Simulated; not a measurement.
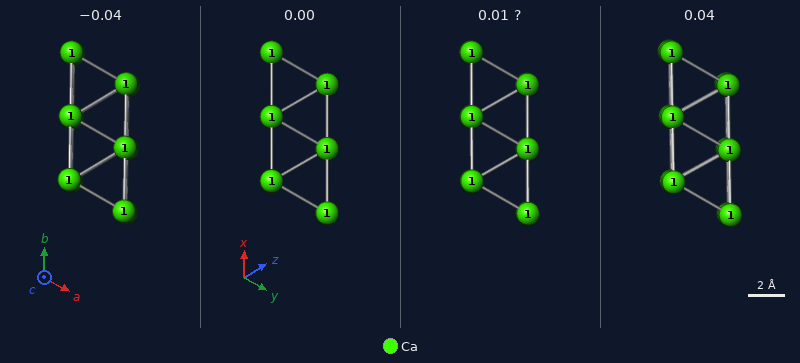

Solid Ca (Im-3m): the cell is strained along y alone, with the atoms kept at their fractional coordinates. x, y and z are the Cartesian axes of the input. The picture is a ball-and-stick view of the cell of the calculation, repeated 1 × 2 × 2 with one cell outlined, seen along the c axis.

The calculation used DFT r2SCAN, scalar-relativistic, plane waves, PAW. (plane-wave cutoff 500 eV; k-point mesh 16 × 16 × 16; occupations gaussian; smearing width 0.15 eV; no spin polarisation). Energies (free energies at the smearing named) are counted from the cell as listed in its source, which wasn't relaxed.

| strain | E − E(ref) (meV/atom) |
| --- | --- |
| −0.040 | −3.2 |
| −0.030 | −3.2 |
| −0.020 | −2.6 |
| −0.010 | −1.5 |
| 0.000 | 0.0 |
| 0.010 | ? |
| 0.020 | 4.4 |
| 0.030 | 7.2 |
| 0.035 | 8.8 |
| 0.040 | 10.4 |

One row is withheld. What is its energy?

Answer. A straight line between the two neighbours gives 2.2 meV/atom. A cubic through the four nearest rows (−0.010, 0.000, 0.020, 0.030) gives, with Lagrange weights, (−0.1667)(−1.5) + (0.6667)(0.0) + (0.6667)(4.4) + (−0.1667)(7.2) = 2.0 meV/atom. The calculation gives 2.0 meV/atom, so the cubic is right to the digits shown and the straight line 0.2 meV/atom too high.

The whole profile:

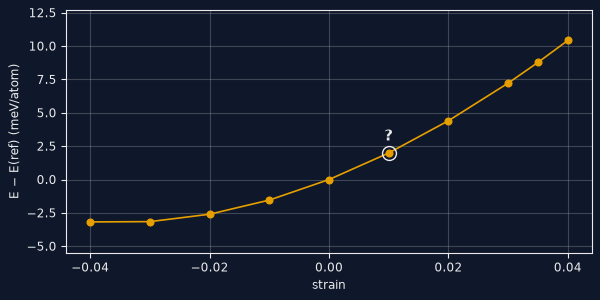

Time and hardware: 9 of the runs behind this (r2SCAN single point) took 10 to 19 s of wall time each (median 16 s), on one thread of Arm Neoverse V1. Launch command: `dft run input.yaml --threads 1 --pin off --max-ram 2560MiB --backend cpu --events-out ev --progress --plain --runs-dir out`. The hosts were shared, and the program was a development build.
